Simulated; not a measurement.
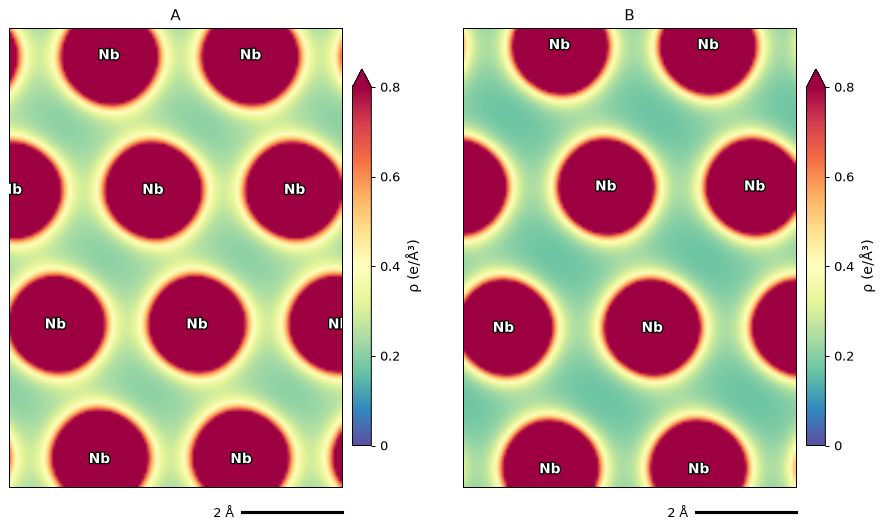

Nb. The valence pseudo-density of two cells that differ in size, on the (100) plane of each (indices in the axes of the calculation cell), at one length scale and on one colour scale: B has 20.3 Å³ an atom and A 17.5.

Space group I4/mmm; computed without spin polarisation.

These are results of an electronic-structure code, DFT PBE, scalar-relativistic, plane waves, PAW, not measurements.

### What does the compression do to the bonding and the properties?

From the larger cell to the smaller, the shortest Nb–Nb contact goes from 2.98 to 2.83 Å, and the density at its midpoint from 0.24 to 0.3 e/Å³; the pressure goes from −15 to 7 GPa.

Cost: of two timed runs behind this (PBE single point), the shorter took 8.5 s of wall time and the longer 11 s, on one thread of Arm Neoverse V1. The hosts were shared, so the times are rough. The program was a development build.
